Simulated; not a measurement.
A series of calculations on HgO

## 1. Relaxation

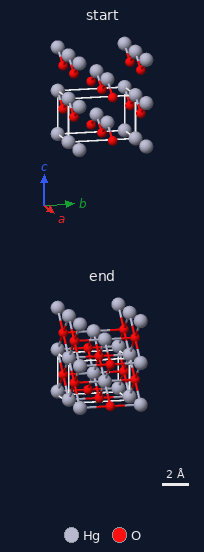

The structure of a crystal of HgO (set up in Imm2) (coarse preliminary run) before (top) and after (bottom) a relaxation, at one scale.

A ball-and-stick model of the conventional cell (2 times the calculation's cell), repeated 2 × 1 × 2 with one cell outlined, seen slightly off an axis. Lengths and directions refer to the drawn axes.

Level of theory: DFT PBE+D3(BJ), scalar-relativistic, plane waves, PAW.

Input file:
```yaml
crystal:
  lattice:
    - [-1.6555, 2.763, 1.763]
    - [1.6555, -2.763, 1.763]
    - [1.6555, 2.763, -1.763]
  atoms:
    - { symbol: Hg, position: [0.0, 0.0, 0.0] }
    - { symbol: O, position: [0.67, 0.17, 0.5] }
basis:
  ecutwfc: 420
kpoints:
  mp_grid: { grid: [8, 8, 8] }
hamiltonian:
  xc: pbe
  dispersion: d3bj
scf:
  occupations: { method: gaussian, width: 0.1 }
output:
  forces: true
  stress: true
  eigenvalues: true
relax:
  adjacent_minimum: "off"
  f_tol: 0.05
  max_steps: 80
  cell: { stress_tol: 0.5 }
```

Launched with:
```bash
dft run input.yaml --threads 1 --pin off --max-ram 1331MiB --backend cpu --events-out ev --progress --plain --runs-dir out
```

**What changed between the two?**

The largest moves relative to the cell, 0.29 Å, are those of Hg1 and O2. Hg1 goes along +c. Largest moves by element: Hg 0.29 Å, O 0.29 Å. The drawn cell changes as follows: a 3.311 → 3.412 Å (+3.0 %), b 5.526 → 5.010 Å (−9.3 %), c 3.526 → 3.403 Å (−3.5 %); the volume changes by −9.8 %. Among the contacts that change: Hg1–O2 2.885 → 2.408 Å, Hg1–O2 (another image) 2.024 → 2.411 Å, Hg1–O2 (another image) 2.827 → 2.505 Å. Bond angles that change, for instance: O2–Hg1–O2 109.8° → 90.1°, Hg1–O2–Hg1 109.8° → 90.1°. The space group (tolerance 0.01 Å) goes from Imm2 (No. 44) to I4/mmm (No. 139). After 7 accepted moves (9 points after the start) the energy has fallen by 335 meV per atom. The largest force component goes from 2.1 to 0.0056 eV/Å. The pressure goes from 11.86 to 0.02 GPa. The SCF was repeated twice at an unchanged geometry on a basis and grid sized afresh for the cell, which shifted the energy by 1.8 meV per atom at most. The run took of the order of 40 core-seconds on a shared host.

## 2. Relaxation

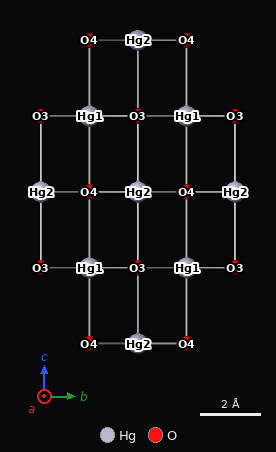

A crystal of HgO (set up in I4/mmm), before the relaxation. A ball-and-stick model of the cell of the calculation, seen along the a axis.

Case: biaxial strain in the a-b plane of -4.0 %; c and atoms relaxed.

Theory: DFT PBEsol, scalar-relativistic, plane waves, PAW.

Input file:
```yaml
crystal:
  lattice:
    - [3.2444891761, 0.0, 0.0]
    - [0.0, 3.2444891761, 0.0]
    - [0.0, 0.0, 5.0660420314]
  atoms:
    - { symbol: Hg, position: [0.0, 0.0, 0.0] }
    - { symbol: Hg, position: [0.5, 0.5, 0.5] }
    - { symbol: O, position: [0.5, 0.5, 0.0] }
    - { symbol: O, position: [0.0, 0.0, 0.5] }
basis:
  ecutwfc: 420
kpoints:
  mp_grid: { grid: [12, 12, 8] }
hamiltonian:
  xc: pbesol
scf:
  occupations: { method: gaussian, width: 0.1 }
output:
  forces: true
  stress: true
  eigenvalues: true
relax:
  adjacent_minimum: "off"
  f_tol: 0.008
  max_steps: 40
  cell: { stress_tol: 0.05, fix: [a, b, gamma] }
```

Where does the relaxation end?

The atoms keep their places relative to the cell (all moves are under 0.005 Å). The volume changes by +4.8 %, with a = b unchanged at 3.244 Å, c 5.066 → 5.312 Å (+4.8 %). Some distances before and after: Hg1–O4 2.533 → 2.656 Å. The space group stays I4/mmm (No. 139). The energy falls by 45.1 meV per cell of the calculation in 6 accepted moves (9 points after the start). All forces vanish by symmetry, so only the cell relaxes. Pressure: 10.78 GPa at the start and 5.16 GPa at the end. The SCF was repeated 3 times at an unchanged geometry on a basis and grid sized afresh for the cell, which shifted the energy by 11.0 meV per cell of the calculation at most. The run took roughly 70 core-seconds on a shared host.

The end point in the same view:

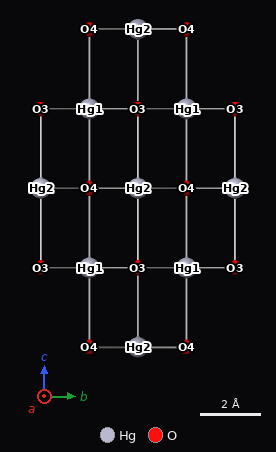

## 3. A change

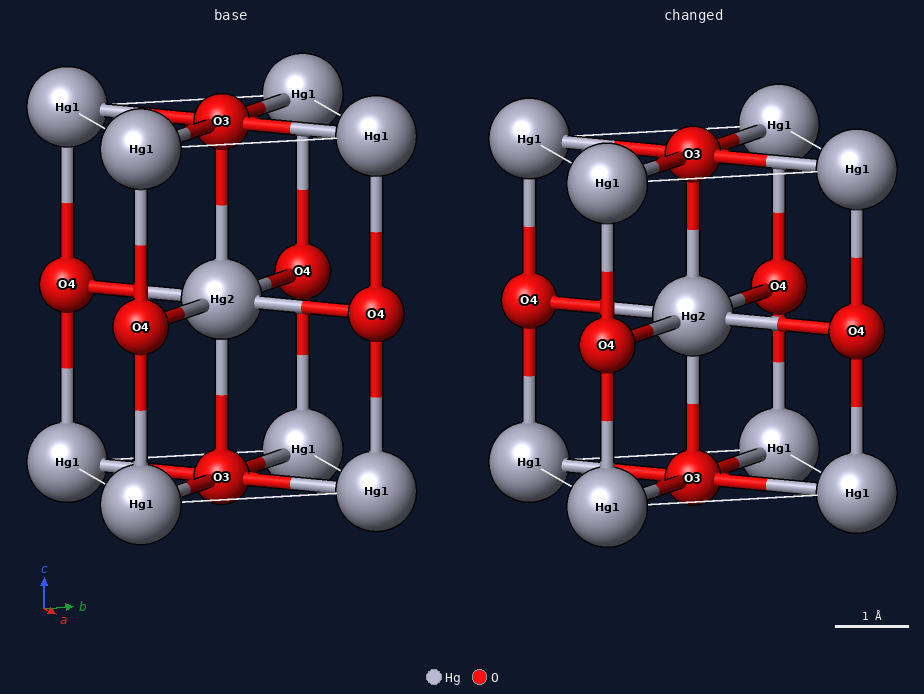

Left: a crystal of HgO (set up in I4/mmm). Right: the same structure after one change, at the same scale. A ball-and-stick model of the cell of the calculation, seen slightly off an axis.

The calculation used DFT PBEsol, scalar-relativistic, plane waves, PAW. (plane-wave cutoff 420 eV; k-point mesh 12 × 12 × 8; occupations gaussian; smearing width 0.1 eV; no spin polarisation)

**Which change leads from the left to the right?**

Biaxial strain in the a–b plane, +6.0 %, is applied. The c axis and the atoms are relaxed.

**And its effect?**

It costs 5.9 meV per atom. The pressure goes from 0.0 to −1.0 GPa. The principal stresses (compression positive) are 0.0 GPa along c and −1.5 GPa across it. Cell: a = b 3.380 → 3.582 Å (+6.0 %), c 4.947 → 4.506 Å (−8.9 %). Volume +2.3 %. No atom moves by more than 0.005 Å relative to the cell. Some distances before and after: Hg–O 2.474 → 2.253 Å, Hg–O 2.390 → 2.533 Å. The space group stays I4/mmm (No. 139).
